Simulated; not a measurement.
## Electronic structure of TiBi$_{13}$Te$_{21}$ (cell with a defect) in real space

```
Ti Bi Te
1.0
    -8.89323    7.70176    0.00000
     2.22331   11.55264    0.00000
    -2.22331    6.41814  -10.71866
Ti Bi Te
1 13 21
Cartesian
  -4.4466 12.8363 -1.7797
  -6.6473 16.6623 -2.0717
  -0.0328 12.8291 -2.0717
  -4.4595 5.1138 -2.0719
  -6.6597 9.0174 -2.0717
  0.0244 5.1338 -2.0719
  -2.2348 9.0069 -2.0719
  -4.4466 12.8363 -8.6937
  -6.6556 16.6823 -8.6835
  -8.9047 20.5282 -8.6835
  -2.2175 16.6793 -8.7062
  -4.4495 20.5530 -8.6835
  -8.8893 12.8453 -8.7062
  -2.2330 8.9843 -8.7062
  -6.6699 19.2543 -6.9639
  -0.0307 15.4194 -7.0035
  -4.4175 7.7204 -7.0035
  -6.6819 11.5564 -6.9786
  -8.8917 15.3690 -7.0035
  -2.2206 11.5405 -6.9786
  -4.4375 15.4121 -6.9786
  -6.6699 19.2544 -0.0328
  -2.2127 3.8509 -0.0183
  -4.4519 7.6926 -0.0183
  -6.5154 11.6449 -0.1139
  -0.0053 7.7110 -0.0183
  -2.3805 11.6403 -0.1139
  -4.4440 15.2236 -0.1139
  -2.2233 6.4182 -3.7670
  -4.4463 10.5885 -3.5220
  -6.3933 13.9598 -3.5220
  0.0079 10.2496 -3.7717
  -2.5002 13.9603 -3.5220
  -4.4338 17.9873 -3.7717
  -8.9140 10.2719 -3.7717
```

Spin-polarised.

Level of theory: DFT PBE, scalar-relativistic, plane waves, PAW.

In a PAW calculation such maps are meaningful between the atoms, not at the nuclei.

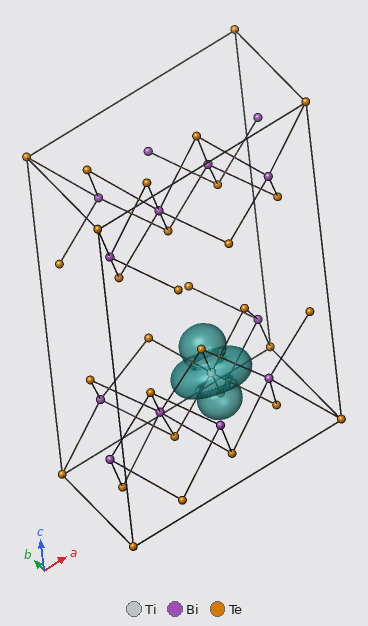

Figure 1. Isosurface of the spin density at +0.008 e/Å³ (teal), seen slightly off an axis. Sticks mark near contacts.

Where is the spin, and how is it ordered?

Answer. The spin density sits on Ti: +0.7 μB in one cell of 35 atoms: a single local moment. The cell of the calculation (35 atoms) carries 0.9 μB of net spin moment.

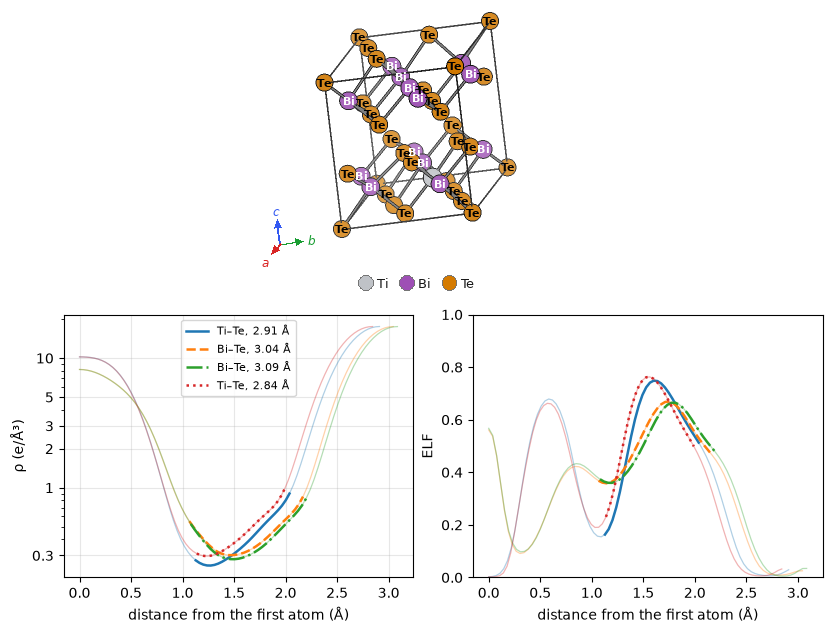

Figure 2. Valence pseudo-density and electron localisation function along straight lines between neighbouring atoms. Thin, pale parts lie inside the atomic spheres. The structure is drawn too.

What can be read from the curves?

Answer. Ti–Te (2.91 Å): ρ at the midpoint is about 0.29 e/Å³, with its minimum of 0.25 e/Å³ about 1.3 Å from Ti; the ELF peaks at about 0.75 between the atoms.
Bi–Te (3.04 Å): ρ at the midpoint is about 0.3 e/Å³; the ELF peaks at about 0.65 in the valence shell of Te, 1.3 Å from its nucleus, and drops to about 0.35 between the two atoms.
Bi–Te (3.09 Å): ρ is about 0.28 e/Å³ halfway; the ELF peaks at about 0.65 in the valence shell of Te, 1.3 Å from its nucleus, and drops to about 0.35 between the two atoms.
Ti–Te (2.84 Å): the density is about 0.34 e/Å³ at the midpoint, with its minimum of 0.3 e/Å³ about 1.2 Å from Ti; the ELF peaks at about 0.75 between the atoms.

Time and hardware: the PBE relaxation behind this (35 atoms in its input) took 2.1 min (wall time) on 4 threads of Intel Xeon 6975P-C (Granite Rapids), with a peak memory of 7.7 GiB. The command was `dft run input.yaml --threads 4 --pin off --max-ram 10240MiB --backend cpu --events-out ev --progress --plain --runs-dir out`. The host was shared with other jobs. The program was a development build.
